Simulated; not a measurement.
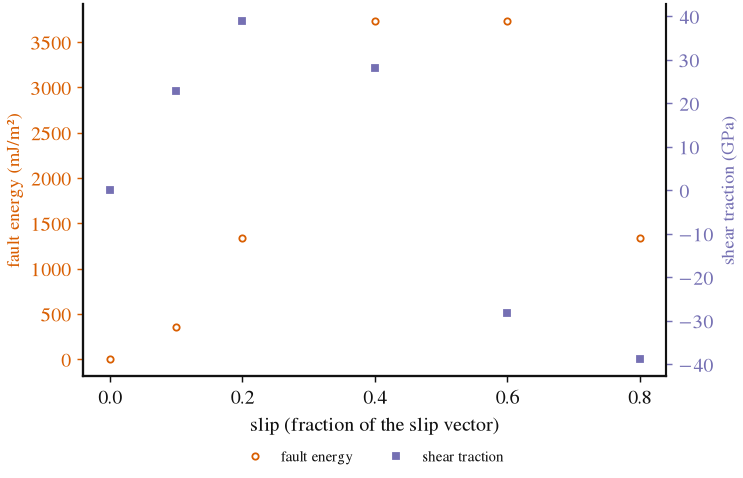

Plotted: fault energy and shear traction against slip for Al₃Ru₂, space group I4/mmm (No. 139).

Structure:
```
CELL_PARAMETERS angstrom
-3.07731 0.00000 0.00000
0.00000 -3.07731 0.00000
0.00000 0.00000 14.27432
ATOMIC_POSITIONS crystal
Al 0.50000 0.50000 0.25000
Al 0.00000 0.00000 0.75000
Al 0.50000 0.50000 0.05615
Al 0.00000 0.00000 0.55615
Al 0.00000 0.00000 0.94385
Al 0.50000 0.50000 0.44385
Ru 0.50000 0.50000 0.85592
Ru 0.00000 0.00000 0.35592
Ru 0.50000 0.50000 0.64408
Ru 0.00000 0.00000 0.14408
```

How it was computed, with an electronic-structure code: rigid slide of a crystal across a plane by tilting cell vector c, one fault a cell, unrelaxed, by plane-wave density functional theory with PAW datasets, free energies less that of the undisturbed cell; scalar-relativistic. Level: r2SCAN, no spin polarisation.

- wave cutoff: 500 eV
- k mesh: 15×15×4
- occupations: Gaussian
- smearing width: 0.15 eV
- k shift: (0, 0, 0) (mesh steps)
- start: relaxed
- height of the cut: 0 (fraction of cell vector c)
- slip vector: (1, 0) (multiples of cell vectors a and b)

The points at slip 0.6 and 0.8 follow from computed ones by symmetry.

How high is the barrier to slip, and is there a metastable fault?

The highest fault energy among the points, a lower bound to the barrier to rigid slip along this vector, is 3730 mJ/m² at slip 0.4; no local minimum, hence no metastable fault, shows among the points.

Read off the course of the shear traction.

It goes from 0.00 GPa at slip 0.0 to −38.84 GPa at 0.8, not monotonically, with a high of 38.84 GPa at 0.2.

The computed values:

| slip (fraction of the slip vector) | fault energy (mJ/m²) | shear traction (GPa) |
| --- | --- | --- |
| 0.0 | 0.0 | 0.00 |
| 0.1 | 359.4 | 22.80 |
| 0.2 | 1333.7 | 38.84 |
| 0.4 | 3729.6 | 28.13 |
| 0.6 | 3729.6 | −28.13 |
| 0.8 | 1333.7 | −38.84 |

Time and hardware: 4 of the runs behind this (r2SCAN single point; inputs of 10 atoms) took 37 s to 1.9 min of wall time each, on 2 threads of Arm Neoverse V2. Launch command: `dft run input.yaml --threads 2 --pin off --max-ram 5120MiB --backend cpu --events-out ev --progress --plain --runs-dir out`. The hosts were shared, and the program was a development build.
